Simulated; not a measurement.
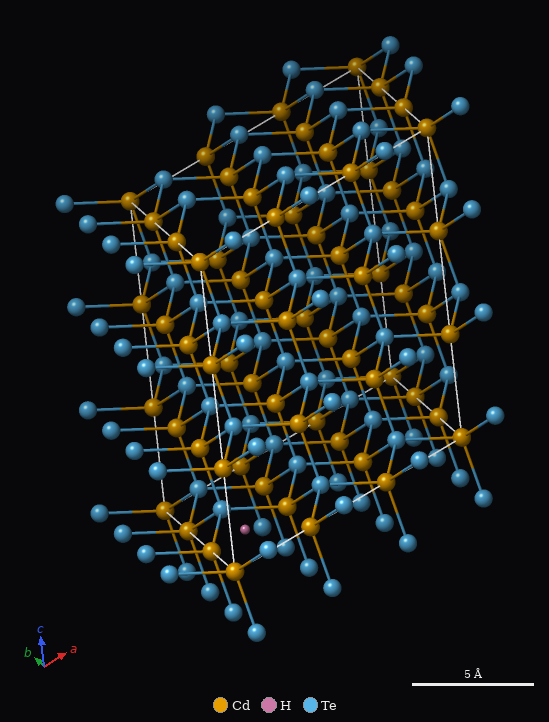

An orthographic ball-and-stick view of the structure, slightly off an axis. The wireframe shows the simulation cell. A few atoms beyond the faces are included.

The lattice constants are a = 13.598 Å, b = 13.598 Å, c = 13.598 Å, α = 60.00°, β = 60.00°, γ = 60.00°.

The composition is Cd₂₇Te₂₆H.

**What lattice type does the structure have?**

Face-centred cubic.

**What does the coordination shell of Te look like?**

Four Cd in a tetrahedral arrangement at about 2.8 Å.

**What extended units do the bonds make?**

The bonds build a three-dimensional framework; H atoms get no bond from the drawing's distance rule.

Provenance: a structure as deposited in the Crystallography Open Database, repeated into a supercell with a point defect put in. Earlier steps of the study, as a rule a relaxation of our own, may have changed the cell and positions, so they can lie some per cent off the listed ones. It went into a calculation with the program.

Cost: a run of the calculation behind this (54 atoms in its input) needed 2.4 min of wall time on 4 threads of Arm Neoverse V1, with a peak memory of 5.9 GiB. The host was shared, and the program was a development build.
